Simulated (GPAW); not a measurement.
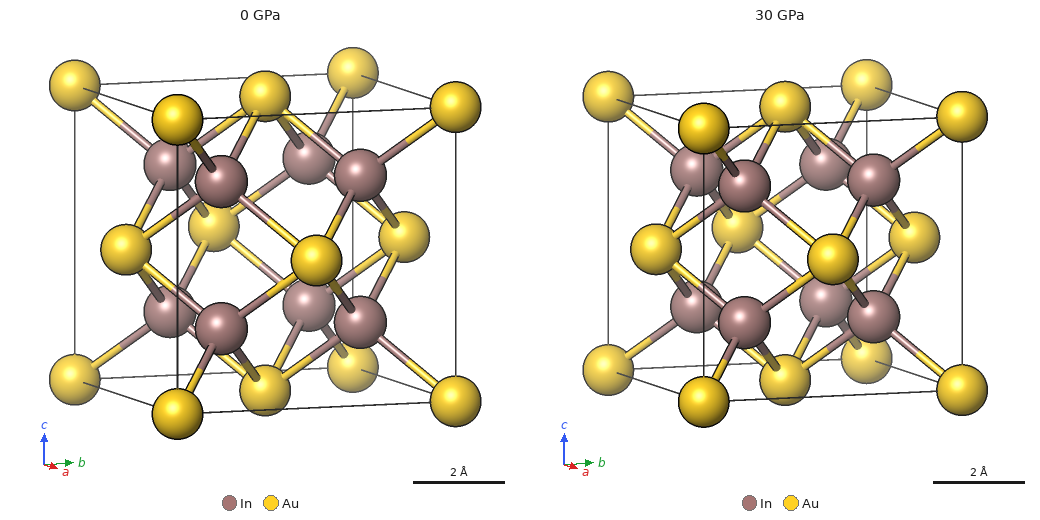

In2Au, fluorite (CaF₂ type), space group Fm-3m (No. 225), relaxed (cell and atoms) under a series of hydrostatic pressures; the conventional cell is drawn at the lowest and the highest, to one scale (sticks follow a distance rule). The start was a structure as deposited in the Crystallography Open Database.

Alike in all runs: GPAW 26.7.0; functional PBEsol; potentials PAW data sets generated in the run's folder for this functional; cutoff 600 eV; k mesh 7 × 7 × 7 on the run's cell of 3 atoms; occupations fermi-dirac, width 0.05 eV; no spin polarisation; no spin-orbit coupling.

| pressure (GPa) | volume (Å³/atom) | a (Å) |
| --- | --- | --- |
| 0.1 | 23.281 | 6.537 |
| 2.0 | 22.625 | 6.475 |
| 5.0 | 21.880 | 6.403 |
| 10.0 | 20.908 | 6.307 |
| 19.9 | ? | ? |
| 29.8 | 18.667 | 6.073 |

Question: Fit a third-order Birch-Murnaghan equation to the rows given and use it to fill in the volume that is left out.

Answer: The fit gives V0 = 23.30 Å³/atom, B0 = 64 GPa and B0′ = 7.0, which puts the volume at 19.9 GPa at 19.59 Å³/atom. The run gave volume 19.601 Å³/atom; a 6.173 Å.

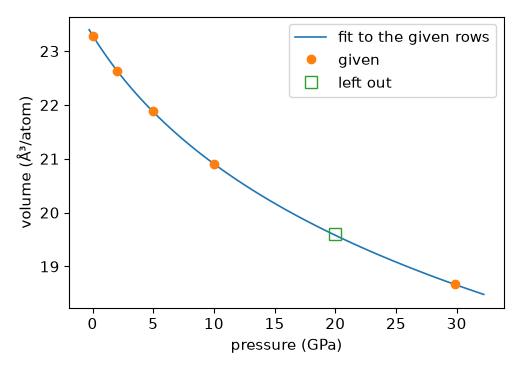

Volume against pressure, with the fit. The structure was kept in its own symmetry, so a change to another phase within this range wouldn't be seen.

Caveat: later steps reuse the first step's grids; spin-orbit coupling is left out, which matters for Au, if less for volumes and forces than for levels.

Cost: 6 timed runs behind this (PBEsol cell relaxation; inputs of 3 atoms) needed 88 s to 2.5 min of wall time each (median 2 min), on one thread of Arm Neoverse V2. The hosts were shared with other jobs, which can slow a run.
